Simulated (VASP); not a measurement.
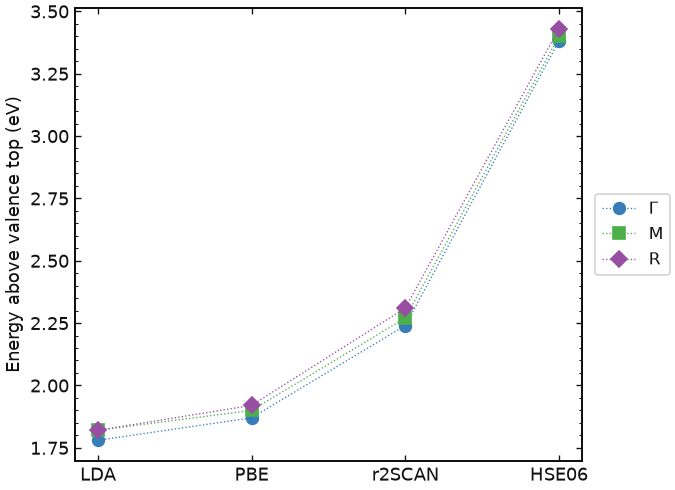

Lowest conduction level at each named k point, counted from the valence-band top at Γ, by several methods on one cell of rutile TiO2, space group P4_2/mnm (No. 136), 6 atoms in the cell; a = 4.593 Å, c = 2.942 Å (tetragonal axes). All runs are without spin-orbit coupling and carry no moments. The cell is at 7 GPa in PBE.

```
method  program  Γ (eV)  M (eV)  R (eV)
   LDA     VASP    1.78    1.82    1.82
   PBE     VASP    1.87    1.90    1.92
r2SCAN     VASP    2.24    2.27    2.31
 HSE06     VASP    3.38    3.40    3.43
```

Q: One method is left out: PBE0. Predict its row. It was run as: PBE0, VASP PAW PBE potentials, release 64 (Ti_sv, O), 4×4×6 k mesh, 520 eV cutoff, Gaussian smearing of 0.03 eV (VASP).

A: PBE0 keeps the long-range exact exchange that HSE06 screens off, so it lies above HSE06, here by 0.74 eV at Γ. PBE0 gives 4.12 eV at Γ, 4.14 eV at M and 4.17 eV at R, which is +2.25 eV from PBE at Γ.

Q: Does PBE0 shift these levels rigidly from PBE?

A: The shifts are +2.25 eV at Γ, +2.24 eV at M and +2.25 eV at R, and at points that aren't plotted +2.34 eV (X), +2.36 eV (Z) and +2.33 eV (A): over the named points that both runs hold, a spread of 0.12 eV on a mean of 2.29 eV, so one shift describes them well.

Q: How do the methods rank at Γ?

A: From low to high: LDA 1.78, PBE 1.87, r2SCAN 2.24, HSE06 3.38, PBE0 4.12 eV.

Settings. LDA: VASP PAW LDA potentials, release 64 (Ti_sv, O), 6×6×10 k mesh, 520 eV cutoff, Gaussian smearing of 0.03 eV (VASP). PBE: VASP PAW PBE potentials, release 64 (Ti_sv, O), 6×6×10 k mesh, 520 eV cutoff, Gaussian smearing of 0.03 eV (VASP 6.6.1). r2SCAN: VASP PAW PBE potentials, release 64 (Ti_sv, O), 6×6×10 k mesh, 520 eV cutoff, Gaussian smearing of 0.03 eV (VASP 6.6.1). HSE06: VASP PAW PBE potentials, release 64 (Ti_sv, O), 4×4×6 k mesh, 520 eV cutoff, Gaussian smearing of 0.03 eV (VASP).

These are five of the 7 methods that were run on this cell. The cell was derived from a database entry in an earlier step, so it needn't be the measured one. LDA, GGA and most meta-GGA functionals understate gaps. r2SCAN, HSE06 and PBE0: the PAW data sets were made with another functional. HSE06 and PBE0: the k mesh is thin for exact exchange.

Wall times with 6 atoms in the input: LDA band structure, 2.9 min on 2 MPI ranks; PBE band structure, 4.5 min on 2 MPI ranks; r2SCAN band structure, 7.1 min on 2 MPI ranks; PBE0 band structure, 38 min on 4 MPI ranks; HSE06 band structure, 39 min on 4 MPI ranks. They ran on Intel Xeon Platinum 8488C (Sapphire Rapids). Launch command of the longest: `mpirun -np 4 vasp_std > vasp.out`. The times give a sense of scale, and aren't a controlled comparison. The hosts were shared with other jobs, which can slow a run.
